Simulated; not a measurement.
Input

```
crystal:
  lattice:
    - [1.3735059906, 0.7929940534, 6.831922261]
    - [-1.3735059906, 0.7929940534, 6.831922261]
    - [0.0, -1.5859881068, 6.831922261]
  atoms:
    - { symbol: Ni, position: [0.0, 0.0, 0.0], spin: 1.5 }
    - { symbol: O, position: [0.621211, 0.621211, 0.621211] }
    - { symbol: O, position: [0.378789, 0.378789, 0.378789] }
magnetization:
  spin_polarized: true
kpoints:
  mp_grid: { grid: [10, 10, 10] }
scf:
  occupations: { method: fermi_dirac, width: 0.02 }
hamiltonian:
  xc: pbe
  pseudopotentials: { kind: paw }
output:
  forces: true
  stress: true
  eigenvalues: true
  populations: true
  write_density: true
  write_potential: true
  elf: true
  volumetric_format: npy
```

Run with:

```sh
dft run input.yaml --threads 2 --pin off --max-ram 6144MiB --backend cpu --events-out ev --progress --plain --runs-dir out
```

Below, planes, directions and counts refer to the conventional cell (a = 2.75 Å, b = 2.75 Å, c = 20.50 Å, α = 90.00°, β = 90.00°, γ = 120.00°).

Space group R-3m; a cell that goes back to a database of computed crystals (as listed there, or changed since), not necessarily the ambient phase; not relaxed (largest force 0.9 eV/Å); computed pressure about 10 GPa in this cell; the program warned that a starting moment wasn't kept; spin-polarised, but the moments vanished.

The calculation used DFT, PBE, PAW with the program's default frozen-core files, scalar-relativistic.

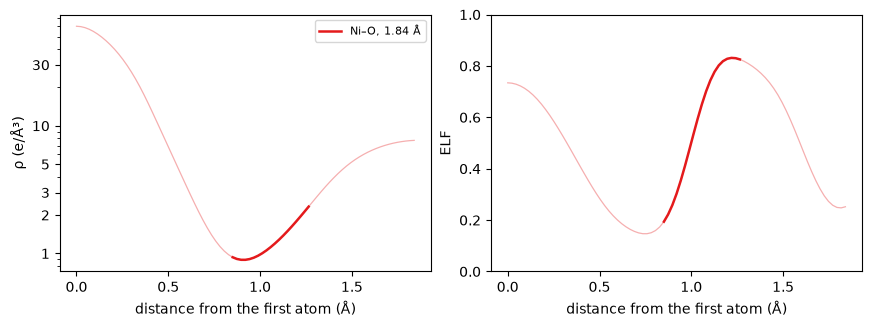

NiO₂. Valence charge density (pseudo) and ELF along straight lines between neighbouring atoms. Thin, pale parts lie inside the atomic spheres.

In a PAW calculation such maps are meaningful between the atoms, not at the nuclei.

Question: What can be read from the curves?

Answer: Ni–O (1.84 Å): ρ is about 0.89 e/Å³ halfway; the ELF peaks at about 0.85 in the valence shell of O, 0.6 Å from its nucleus, and is about 0.30 at the midpoint.

Time and hardware: the run behind this (3 atoms in its input) took 5.4 s on 2 threads of Intel Xeon 6975P-C (Granite Rapids), with a peak memory of 0.51 GiB. The host was shared, so the time is rough. The program was a development build.
